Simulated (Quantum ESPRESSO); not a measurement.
## GaN: 7 runs along one coordinate

System: GaN (Fm-3m, 2 atoms in the cell).
Method: Kohn-Sham DFT of a periodic cell, LDA, GBRV 1.5 LDA, no spin polarisation (Quantum ESPRESSO 7.5).

The 7 runs differ only in the geometry, by an even scaling of the cell at fixed fractional positions. The structure derives from a Materials Project entry.

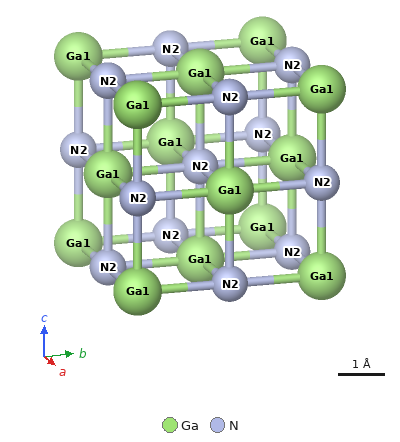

Figure 1. The structure of run 4 (ball-and-stick view of the cell 4 times as large as that of the calculation, set on its symmetry axes, seen slightly off an axis; atoms are numbered from 1 in the order of the input). An atom can appear more than once, as a periodic image.

**Input of run 4**
```
&CONTROL
  calculation = 'scf'
  prefix = 'pwscf'
  outdir = './tmp'
  pseudo_dir = './pseudo'
  tstress = .true.
  disk_io = 'nowf'
/
&SYSTEM
  ibrav = 0
  nat = 2
  ntyp = 2
  ecutwfc = 56
  ecutrho = 448
  nbnd = 19
  occupations = 'smearing'
  smearing = 'fd'
  degauss = 0.00367493
/
&ELECTRONS
  conv_thr = 4d-10
  electron_maxstep = 120
  mixing_beta = 0.5
/
ATOMIC_SPECIES
Ga    69.7230 ga_lda_v1.4.uspp.F.UPF
N     14.0070 n_lda_v1.2.uspp.F.UPF
CELL_PARAMETERS angstrom
   0.0000000000    2.1352350000    2.1352350000
   2.1352350000    0.0000000000    2.1352350000
   2.1352350000    2.1352350000    0.0000000000
ATOMIC_POSITIONS crystal
Ga     0.0000000000    0.0000000000    0.0000000000
N      0.5000000000    0.5000000000    0.5000000000
K_POINTS automatic
11 11 11 0 0 0
```

Command:
```bash
OMP_NUM_THREADS=1 mpirun -n 2 pw.x -nk 2 -in pw.in > pw.out
```

Run 3 differs from it as follows:
```diff
-   0.0000000000    2.1352350000    2.1352350000
-   2.1352350000    0.0000000000    2.1352350000
-   2.1352350000    2.1352350000    0.0000000000
+   0.0000000000    2.1209041320    2.1209041320
+   2.1209041320    0.0000000000    2.1209041320
+   2.1209041320    2.1209041320    0.0000000000
```

**Results, with one run withheld**

```tsv
run	volume per atom (Å³)	free energy per atom, from the lowest run given (meV)	pressure (GPa)	gap on the mesh (eV)
1	9.151	0.00	0.65	0.72
2	9.346	2.03	−4.40	0.59
3	9.540	?	?	?
4	9.735	22.80	−12.84	0.34
5	9.930	40.28	−16.29	0.22
6	10.124	61.72	−19.29	0.11
7	10.319	86.57	−21.92	0.00
```

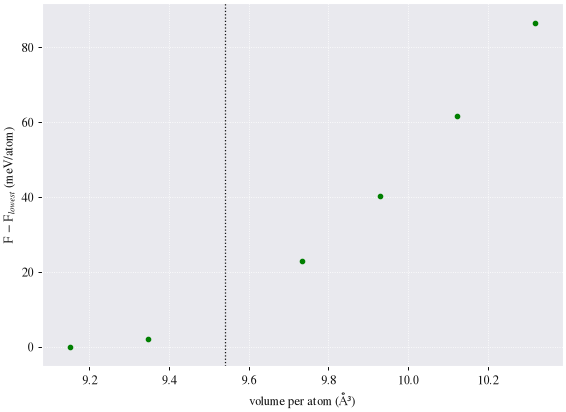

Figure 2. Free energy per atom of the runs given; the dotted line marks run 3.

Fit the runs given and predict run 3.

A cubic polynomial in V^(−2/3) (the Birch–Murnaghan form), fitted to the 6 runs given, misses them by at most 0.05 meV per atom. With x = V^(−2/3) − 0.21907 Å⁻², it reads F = 24.222 − 5394.8 x + 2.9231e+05 x² + 7.6615e+05 x³ (meV per atom). At run 3 it gives 9.82 meV per atom, and the run itself gives 9.85. The slope of the fit gives a pressure −dF/dV of −8.65 GPa there, and the run prints −8.88 GPa. The two needn't agree exactly: the fit is approximate, and the printed stress is taken on a finite basis. The fit has its minimum at 9.186 Å³ per atom, where V d²F/dV² gives 252 GPa: the bulk modulus at this level, since symmetry fixes the shape and the positions. The gap on the mesh goes, without turning, from 0.72 eV in run 1 to 0.00 eV in run 7; run 3 has 0.46 eV. These are gaps of this functional on this mesh, which can miss the band edges; they aren't the measured gap.

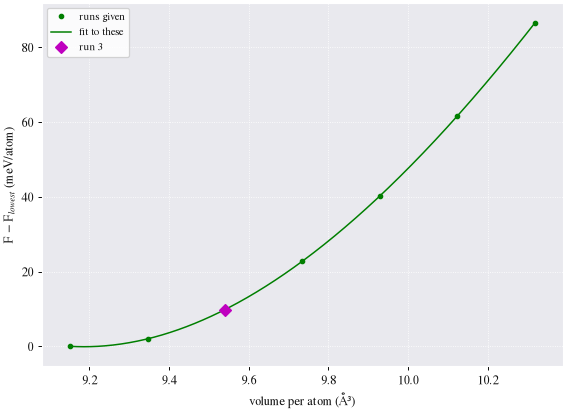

Figure 3. The fit and the withheld run.

**Some lines of the output (run 3)**
```
[...]
     total energy              =    -432.91297402 Ry
     total energy              =    -434.91892376 Ry
     total energy              =    -435.15032561 Ry
     total energy              =    -435.14826147 Ry
     total energy              =    -435.15114321 Ry
     total energy              =    -435.15158443 Ry
     total energy              =    -435.15160180 Ry
     total energy              =    -435.15160204 Ry
     total energy              =    -435.15160208 Ry
     the Fermi energy is    14.3396 ev
!    total energy              =    -435.15160208 Ry
     The total energy is F=E-TS. E is the sum of the following terms:
     Computing stress (Cartesian axis) and pressure
          total   stress  (Ry/bohr**3)                   (kbar)     P=      -88.82
```

Time and hardware: 7 timed runs behind this (LDA single point; inputs of 2 atoms) took 6.2 to 6.5 s of wall time each (median 6.4 s), on 2 MPI ranks of Intel Xeon 6975P-C (Granite Rapids). The hosts were shared with other jobs.
